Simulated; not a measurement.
Run report: Ti$_{3}$Al, single-point calculation (part 2 of 2)

Ti$_{3}$Al (slab, 24 atoms in the cell); DFT r2SCAN, scalar-relativistic, plane waves, PAW, no spin polarisation; cutoff 500 eV, 6×6×1 k-mesh, Gaussian smearing of 0.1 eV. The structure derives from an entry of the Crystallography Open Database. It belongs to a series of runs on one base structure; here: (0 0 1) slab cut from the bulk.

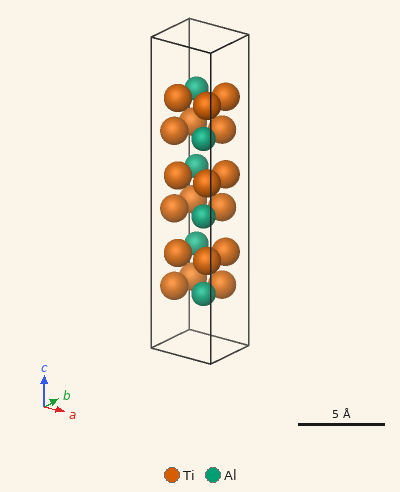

**Figure 1.** The structure as given in the input (spheres-only view of the cell of the calculation, with the vacuum cut short, seen slightly off an axis). An atom can appear more than once, as a periodic image.

Output, continued
```
  k-point 1: bands = ["-54.7676", "-54.7676", "-54.6998", "-54.6998", "-54.6955", "-54.6955", "-54.4711", "-54.4646", "-54.4157", "-54.3960", "-54.3946", "-54.3914", "-54.3904", "-54.3739", "-54.3465", "-54.3422", "-54.3215", "-54.3192", "-30.1420", "-30.1420", "-30.1186", "-30.1180", "-30.0643", "-30.0638", "-30.0523", "-30.0519", "-30.0514", "-30.0506", "-30.0439", "-30.0433", "-29.9307", "-29.9157", "-29.8721", "-29.8324", "-29.8270", "-29.8236", "-29.8179", "-29.8123", "-29.8058", "-29.7820", "-29.7746", "-29.7677", "-29.7585", "-29.7520", "-29.7392", "-29.6827", "-29.6657", "-29.6540", "-29.6406", "-29.6284", "-29.6189", "-29.6078", "-29.5812", "-29.5741", "-29.5676", "-29.5513", "-29.5439", "-29.5020", "-29.4988", "-29.4887", "-29.4880", "-29.4494", "-29.4461", "-29.4137", "-29.3868", "-29.3851", "-29.3618", "-29.3606", "-29.3265", "-29.3138", "-29.3014", "-29.2890", "-3.2671", "-2.7978", "-2.0688", "-1.3062", "-0.8132", "-0.6828", "1.1370", "1.2410", "1.3538", "1.4541", "1.6948", "1.7402", "1.9855", "2.0372", "2.2300", "2.2965", "2.3313", "2.4076", "2.4894", "2.6554", "2.8263", "2.8866", "2.9522", "2.9878", "3.0414", "3.1666", "3.1857", "3.2885", "3.2908", "3.3694", "3.4318", "3.5091", "3.6666", "3.6862", "3.7178", "3.7640", "3.9078", "3.9716", "3.9804", "4.0840", "4.1133", "4.2454", "4.2638", "4.4340", "4.5443", "4.5848", "4.6195", "4.6277", "4.6478", "4.9381", "4.9626", "5.0772", "5.1165", "5.1530", "5.1955", "5.2886", "5.3325", "5.3609", "5.3741", "5.3996", "5.4755", "5.5020", "5.7215", "5.7404", "5.7872", "6.2342", "6.2510", "6.2658", "6.4014"]
  k-point 2: bands = ["-54.7568", "-54.7568", "-54.7107", "-54.7107", "-54.6955", "-54.6955", "-54.4577", "-54.4529", "-54.4152", "-54.4089", "-54.3963", "-54.3915", "-54.3904", "-54.3720", "-54.3539", "-54.3422", "-54.3273", "-54.3190", "-30.1157", "-30.1155", "-30.0939", "-30.0935", "-30.0663", "-30.0656", "-30.0421", "-30.0418", "-30.0154", "-30.0147", "-30.0008", "-30.0003", "-29.8891", "-29.8715", "-29.8599", "-29.8580", "-29.8451", "-29.8121", "-29.8070", "-29.7894", "-29.7824", "-29.7703", "-29.7611", "-29.7540", "-29.7269", "-29.7260", "-29.7053", "-29.6974", "-29.6914", "-29.6619", "-29.6607", "-29.6385", "-29.6349", "-29.6248", "-29.6014", "-29.5886", "-29.5804", "-29.5592", "-29.5542", "-29.5230", "-29.5142", "-29.5069", "-29.4927", "-29.4676", "-29.4603", "-29.4385", "-29.4347", "-29.4264", "-29.4005", "-29.3824", "-29.3720", "-29.3712", "-29.3142", "-29.2935", "-2.7462", "-2.3051", "-1.6295", "-1.0615", "-0.9508", "-0.8500", "0.6880", "0.7514", "0.8261", "1.1690", "1.2839", "1.6435", "1.6762", "2.0596", "2.1987", "2.2497", "2.3238", "2.5273", "2.5319", "2.7718", "2.7817", "2.8164", "2.9428", "3.0411", "3.1255", "3.1438", "3.2059", "3.2722", "3.3338", "3.4862", "3.6405", "3.7132", "3.8344", "3.8420", "3.9004", "3.9439", "4.0029", "4.0317", "4.1205", "4.1313", "4.1744", "4.2908", "4.3047", "4.4993", "4.6022", "4.6398", "4.6602", "4.6859", "4.7516", "4.8603", "4.8865", "4.9299", "4.9784", "5.0800", "5.1884", "5.2363", "5.2506", "5.3067", "5.3419", "5.3634", "5.5198", "5.5407", "5.6457", "5.7221", "5.8487", "6.0083", "6.0233", "6.0846", "6.1918"]
  k-point 6: bands = ["-54.7422", "-54.7422", "-54.7254", "-54.7254", "-54.6956", "-54.6956", "-54.4366", "-54.4366", "-54.4293", "-54.4223", "-54.3981", "-54.3981", "-54.3734", "-54.3734", "-54.3723", "-54.3300", "-54.3287", "-54.3287", "-30.0887", "-30.0887", "-30.0835", "-30.0826", "-30.0481", "-30.0481", "-30.0188", "-30.0188", "-29.9956", "-29.9956", "-29.9835", "-29.9833", "-29.8734", "-29.8734", "-29.8549", "-29.8296", "-29.8068", "-29.8068", "-29.8066", "-29.7923", "-29.7923", "-29.7620", "-29.7410", "-29.7283", "-29.7283", "-29.7220", "-29.7220", "-29.6823", "-29.6823", "-29.6737", "-29.6478", "-29.6444", "-29.6444", "-29.6092", "-29.6092", "-29.6017", "-29.5862", "-29.5666", "-29.5666", "-29.5562", "-29.5562", "-29.5198", "-29.5193", "-29.4853", "-29.4853", "-29.4493", "-29.4389", "-29.4389", "-29.4274", "-29.4081", "-29.4004", "-29.4004", "-29.3324", "-29.3324", "-1.7431", "-1.7431", "-1.3995", "-1.3995", "-0.9133", "-0.9133", "-0.1749", "0.3102", "0.8131", "0.8131", "1.0610", "1.5041", "1.5041", "1.8601", "1.9707", "1.9707", "2.4431", "2.6016", "2.8299", "2.8299", "2.9505", "2.9604", "2.9905", "3.0327", "3.1234", "3.1234", "3.1819", "3.2526", "3.2526", "3.8169", "3.8169", "3.8851", "3.8851", "3.9623", "3.9623", "3.9918", "4.1640", "4.1640", "4.2019", "4.2175", "4.2963", "4.2963", "4.3884", "4.3884", "4.4148", "4.5237", "4.5237", "4.7634", "4.7634", "4.8926", "5.0268", "5.0625", "5.0821", "5.0821", "5.2594", "5.2841", "5.3081", "5.3081", "5.4321", "5.4321", "5.6482", "5.6482", "5.6885", "5.6885", "5.7321", "5.7374", "5.7400", "5.8347", "5.9037"]
```

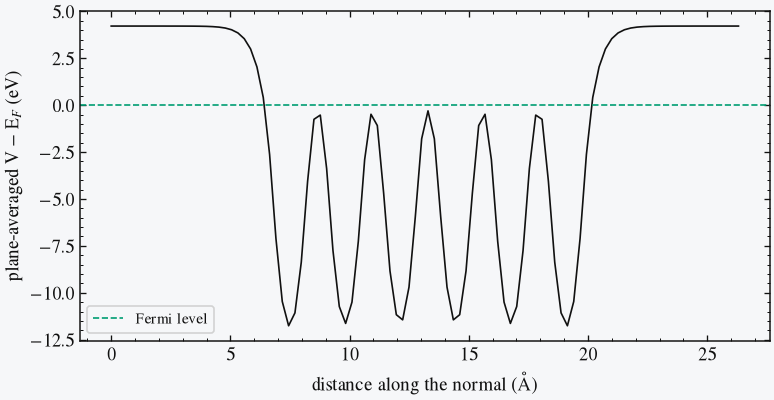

**Figure 2.** Plane average of the electrostatic potential energy of an electron across the cell, from the Fermi level. The vacuum level lies 4.22 eV above the Fermi level.

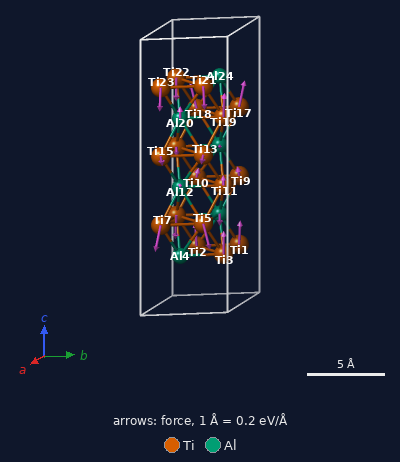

**Figure 3.** Forces on the atoms as pink arrows (ball-and-stick view of the cell of the calculation, with the vacuum cut short, seen slightly off an axis; atoms are numbered from 1 in the order of the input); the smallest are left out. The largest act on Ti5, Ti6, Ti7, Ti17, Ti18, Ti19 (0.36 eV/Å); Ti1, Ti2, Ti3, Ti21, Ti22, Ti23 (0.32 eV/Å); Al8, Al20 (0.17 eV/Å); Ti9, Ti10, Ti11, Ti13, Ti14, Ti15 (0.14 eV/Å). The geometry is not a stationary point of this energy.

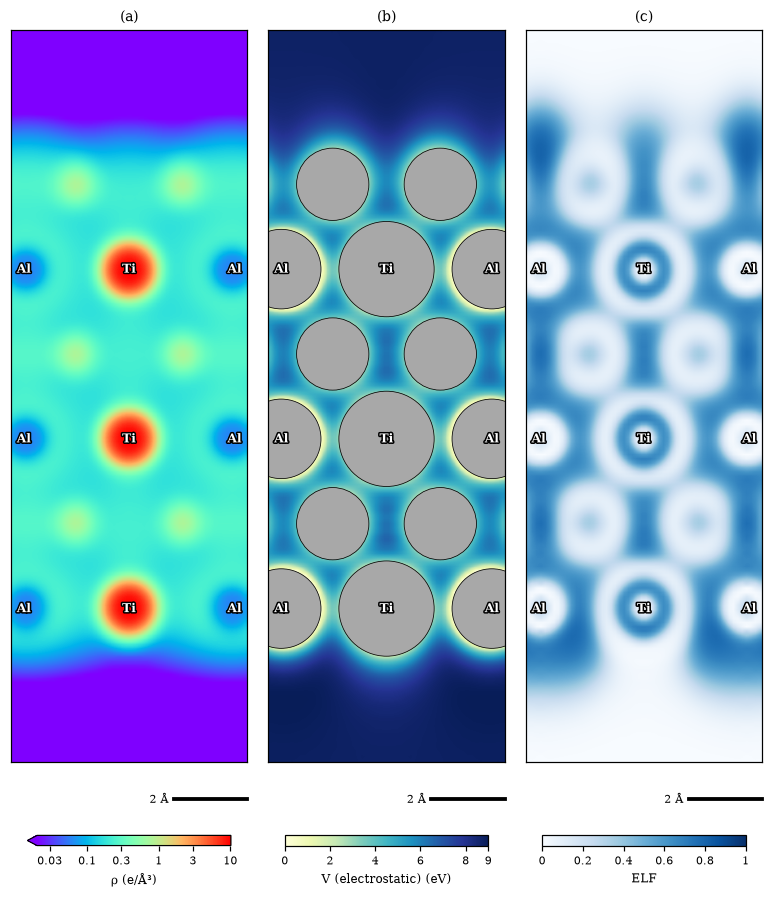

**Figure 4.** (a) valence electron density; (b) electrostatic potential energy of an electron; (c) ELF on the (11̄0) plane of the calculation cell, a cut from vacuum to vacuum. Grey discs, where drawn, cover atomic cores. Ti–Al (2.87 Å): ρ at the midpoint is about 0.21 e/Å³; the ELF is about 0.45 at the midpoint, which marks nearly free electrons, as in a simple metal. The density dies away to nearly zero in the vacuum. The strong features right at Ti lie inside the PAW spheres (semicore, d or f shells) and say nothing about bonding. The plotted fields are those of the smooth pseudo-waves, so they aren't physical inside the PAW spheres.

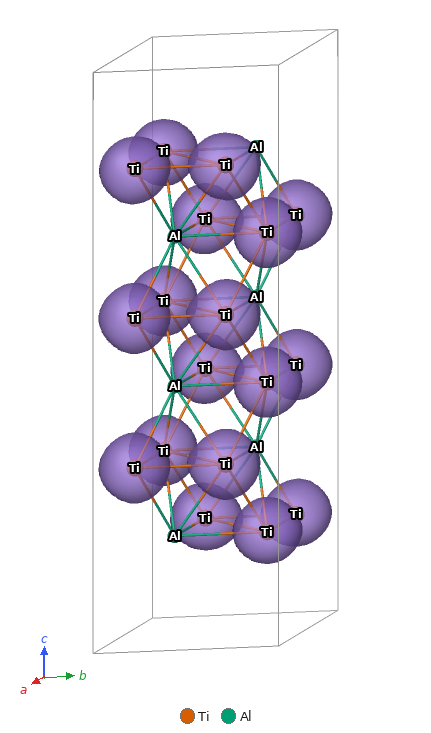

**Figure 5.** Isosurface of the valence electron density at 0.3 e/Å³ (purple), seen slightly off an axis. Sticks mark near contacts. At this value the density breaks into separate islands; it holds about 75 % of the electrons treated as valence (semicore included). It is pinched off along the Ti–Ti (2.81 Å), Ti–Al (2.83 Å), Ti–Ti (2.87 Å) and Ti–Al (2.87 Å) contacts. On the grid the lowest density along these lines, outside the cores, is 0.22 e/Å³ (Ti–Ti, 2.81 Å), 0.21 e/Å³ (Ti–Al, 2.83 Å), 0.2 e/Å³ (Ti–Ti, 2.87 Å) and 0.21 e/Å³ (Ti–Al, 2.87 Å).

This output came from the following input.

Input
```yaml
crystal:
  lattice:
    - [5.7469395395, 0.0, 0.0]
    - [-2.8734697697, 4.9769956352, 0.0]
    - [0.0, 0.0, 26.5778247219]
  atoms:
    - { symbol: Ti, position: [0.1702244452, 0.8297755548, 0.282190137] }
    - { symbol: Ti, position: [0.1702244452, 0.3404488904, 0.282190137] }
    - { symbol: Ti, position: [0.6595511096, 0.8297755548, 0.282190137] }
    - { symbol: Al, position: [0.6666666667, 0.3333333333, 0.282190137] }
    - { symbol: Ti, position: [0.8297755548, 0.6595511096, 0.3693140822] }
    - { symbol: Ti, position: [0.3404488904, 0.1702244452, 0.3693140822] }
    - { symbol: Ti, position: [0.8297755548, 0.1702244452, 0.3693140822] }
    - { symbol: Al, position: [0.3333333333, 0.6666666667, 0.3693140822] }
    - { symbol: Ti, position: [0.1702244452, 0.8297755548, 0.4564380274] }
    - { symbol: Ti, position: [0.1702244452, 0.3404488904, 0.4564380274] }
    - { symbol: Ti, position: [0.6595511096, 0.8297755548, 0.4564380274] }
    - { symbol: Al, position: [0.6666666667, 0.3333333333, 0.4564380274] }
    - { symbol: Ti, position: [0.8297755548, 0.6595511096, 0.5435619726] }
    - { symbol: Ti, position: [0.3404488904, 0.1702244452, 0.5435619726] }
    - { symbol: Ti, position: [0.8297755548, 0.1702244452, 0.5435619726] }
    - { symbol: Al, position: [0.3333333333, 0.6666666667, 0.5435619726] }
    - { symbol: Ti, position: [0.1702244452, 0.8297755548, 0.6306859178] }
    - { symbol: Ti, position: [0.1702244452, 0.3404488904, 0.6306859178] }
    - { symbol: Ti, position: [0.6595511096, 0.8297755548, 0.6306859178] }
    - { symbol: Al, position: [0.6666666667, 0.3333333333, 0.6306859178] }
    - { symbol: Ti, position: [0.8297755548, 0.6595511096, 0.717809863] }
    - { symbol: Ti, position: [0.3404488904, 0.1702244452, 0.717809863] }
    - { symbol: Ti, position: [0.8297755548, 0.1702244452, 0.717809863] }
    - { symbol: Al, position: [0.3333333333, 0.6666666667, 0.717809863] }
basis:
  ecutwfc: 500
kpoints:
  mp_grid: { grid: [6, 6, 1] }
hamiltonian:
  xc: r2scan
scf:
  occupations: { method: gaussian, width: 0.1 }
output:
  forces: true
  stress: true
  eigenvalues: true
  write_density: true
  write_potential: true
  elf: true
  volumetric_format: npy
efield:
  axis: 3
  dipole_correction: true
  ramp_width: 0.04
```

Launch command:
```bash
dft run input.yaml --threads 4 --pin off --max-ram 10240MiB --backend cpu --events-out ev --progress --plain --runs-dir out
```

Key numbers

```json
{"quantity": "outcome", "value": "converged"}
{"quantity": "electrons treated", "value": "234"}
{"quantity": "free energy", "value": "−48320.6870 eV"}
{"quantity": "work function, top face", "value": "4.22 eV"}
{"quantity": "work function, bottom face", "value": "4.22 eV"}
{"quantity": "Fermi energy", "value": "4.552 eV"}
{"quantity": "gap on the k-point mesh", "value": "none (metallic)"}
{"quantity": "work function (upper face)", "value": "4.22 eV"}
{"quantity": "largest force (length of the vector)", "value": "0.356 eV/Å"}
{"quantity": "hardware", "value": "4 threads of Intel Xeon (Granite Rapids), 32 GiB of memory available, shared host"}
{"quantity": "wall time", "value": "34 s (CPU time 2.2 min)"}
{"quantity": "peak memory", "value": "4 GiB"}
```

Remarks

The program warns: the exchange-correlation potential is rough where the density is thin.
